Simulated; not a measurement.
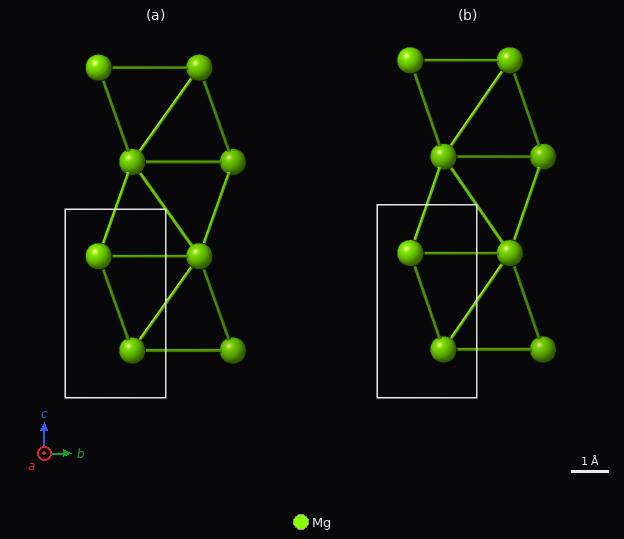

The structure of crystalline Mg (set up in P6_3/mmc) before (left) and after (right) a relaxation, at one scale.

Style: ball-and-stick. Shown: the cell of the calculation, repeated 1 × 2 × 2 with one cell outlined, along the a axis.

The run lets cell and atoms move.

These are results of an electronic-structure code, Kohn-Sham DFT of a periodic cell, PBEsol with D4, built-in PAW, not measurements.

The input:
```yaml
crystal:
  lattice:
    - [3.2093, 0.0, 0.0]
    - [-1.60465, 2.7793353284, 0.0]
    - [0.0, 0.0, 5.2103]
  atoms:
    - { symbol: Mg, position: [0.6666666667, 0.3333333333, 0.75] }
    - { symbol: Mg, position: [0.3333333333, 0.6666666667, 0.25] }
hamiltonian:
  xc: pbesol
  pseudopotentials: { kind: paw }
  dispersion: d4
kpoints:
  mp_grid: { grid: [10, 10, 5] }
scf:
  occupations: { method: fermi_dirac, width: 0.05 }
output:
  forces: true
  stress: true
  eigenvalues: true
relax:
  f_tol: 0.01
  max_steps: 40
  cell: { stress_tol: 0.05 }
```

Launched with:
```bash
dft run input.yaml --threads 2 --pin off --max-ram 5632MiB --backend cpu --events-out ev --progress --plain --runs-dir out
```

Q: What changed between the two?

A: The energy falls by 2.7 meV per atom in 5 accepted moves (11 points after the start). All forces vanish by symmetry, so only the cell relaxes. Pressure: 3.11 GPa at the start and 0.00 GPa at the end. The line search rejected the trial steps at points 1, 2, 3, 4, 8 of the run, counted from 0. The SCF was repeated once at an unchanged geometry on a basis and grid sized afresh for the cell, which shifted the energy by less than 0.05 meV per atom at most. The atoms keep their places relative to the cell (all moves are under 0.005 Å). The drawn cell changes at constant volume: a = b 3.209 → 3.174 Å (−1.1 %), c 5.210 → 5.326 Å (+2.2 %). Near-neighbour distances that change, for instance: Mg–Mg 3.209 → 3.174 Å, Mg–Mg 3.197 → 3.232 Å. The space group stays P6_3/mmc (No. 194). At step 1 the optimiser overshot: the energy rose above the start, and later steps came back. Cost: 11 s on 2 threads of Arm Neoverse V1 (shared host), peak memory 0.29 GiB.
